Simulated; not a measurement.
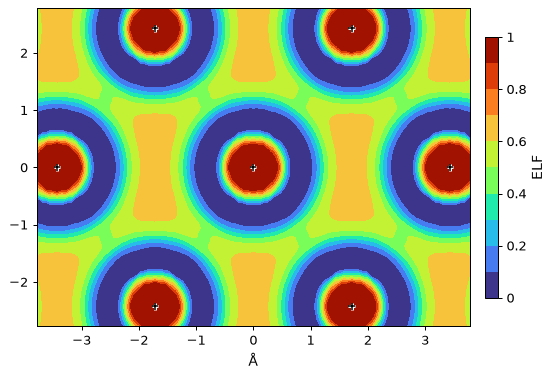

The ELF on a plane through atoms (crosses mark nuclei in the plane).

Level of theory: DFT PBE, scalar-relativistic, plane waves, PAW.

Candidates:
A. GaSb, a = 4.32 Å, b = 4.32 Å, c = 6.59 Å, α = 90.00°, β = 90.00°, γ = 90.00°. Space group I-4m2; a structure from a database of computed crystals, not necessarily the ambient phase; changed on purpose from its base cell (uniaxial strain along c, a, b and atoms relaxed: +6.0 %).
B. Hf6Si4Ag (slab), a = 5.19 Å, b = 5.33 Å, c = 25.39 Å, α = 90.00°, β = 90.00°, γ = 119.15°. Relaxed with some atoms held in place (force components of up to 1.3 eV/Å remain on those); computed without spin polarisation.
C. Li, a = 3.43 Å, b = 3.43 Å, c = 3.43 Å, α = 90.00°, β = 90.00°, γ = 90.00°. Space group Im-3m; computed without spin polarisation.

Which system is this?

Answer. Candidate C: Li on the (110) plane of the conventional cell, which holds Li. Li–Li (2.97 Å): the ELF is about 0.50 at the midpoint.

Wall time of the runs: PBE cell relaxation (2 runs), 3.1 s to 4.7 min each on 1 to 2 threads; PBE relaxation (11 atoms), 30 min on one thread. They ran on Arm Neoverse V1 or Intel Xeon Platinum 8375C (Ice Lake). This isn't a like-for-like benchmark. The hosts were shared with other jobs. The program was a development build.
